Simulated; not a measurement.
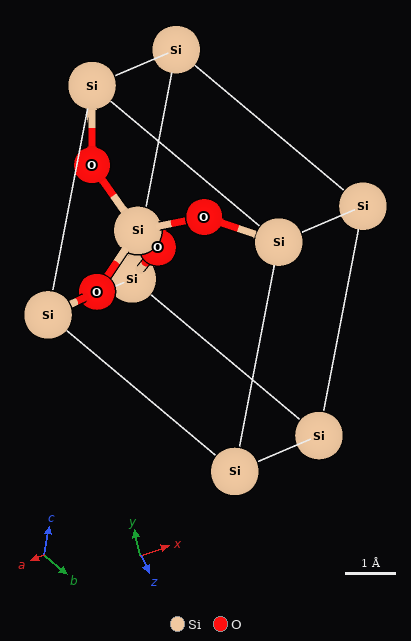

A scan of a crystal of SiO2 (I-42d): the cell is strained in shear in the xy plane, with the atoms kept at their fractional coordinates. x, y and z are the Cartesian axes of the input. The picture shows the reference cell. Style: ball-and-stick. Shown: the cell of the calculation, slightly off an axis.

Level of theory: DFT LDA, scalar-relativistic, plane waves, PAW. Set-up: plane-wave cutoff 420 eV; k-point mesh 8 × 8 × 8; occupations gaussian; smearing width 0.05 eV; no spin polarisation. Energies (free energies at the smearing named) are counted from the relaxed crystal.

```xyz
6
Lattice="-2.4625 2.4625 3.6437 2.4625 -2.4625 3.6437 2.4625 2.4625 -3.6437" Properties=species:S:1:pos:R:3 pbc="T T T"
Si    0.0000    0.0000    0.0000
Si    0.0000    2.4625    1.8218
O     1.2312    2.9514    2.7328
O     0.4889    1.2312    0.9109
O    -1.2312    1.9736    2.7328
O    -0.4889    3.6937    0.9109
```

Question: What energies does the calculation give (the strain: −0.0600, −0.0450, −0.0300, −0.0150, 0.0000, 0.0075, 0.0150, 0.0225, 0.0300, 0.0375, 0.0450, 0.0525, 0.0600)?

Answer:
| engineering shear strain | E − E(ref) (meV/atom) |
| --- | --- |
| −0.0600 | 14.8 |
| −0.0450 | 8.3 |
| −0.0300 | 3.7 |
| −0.0150 | 0.9 |
| 0.0000 | 0.0 |
| 0.0075 | 0.2 |
| 0.0150 | 0.9 |
| 0.0225 | 2.1 |
| 0.0300 | 3.7 |
| 0.0375 | 5.8 |
| 0.0450 | 8.3 |
| 0.0525 | 11.4 |
| 0.0600 | 14.8 |

Points that are alike by symmetry were computed once.

Of the computed points the lowest is at the strain 0.00, 0.0 meV/atom. The curvature at zero strain, (1/V) d²E/dε², is about 89 GPa; it is C₆₆ with clamped ions. The distortion takes the space group from I-42d to Fdd2. At the strain −0.06 the cell of the drawing goes a 5.040 → 5.113 Å, b 5.040 → 5.113 Å, c 5.040 → 4.969 Å, γ 87.4° → 89.1°.

Timing: 9 of the runs behind this (LDA single point; inputs of 6 atoms) needed 7.4 to 11 s of wall time each (median 7.6 s), on 1 to 2 threads of Intel Xeon 6975P-C (Granite Rapids) or Intel Xeon at 2.5 GHz (Skylake/Cascade Lake). Launch command of the longest: `dft run input.yaml --threads 1 --pin off --max-ram 2560MiB --backend cpu --events-out ev --progress --plain --runs-dir out`. The hosts were shared, and the program was a development build.
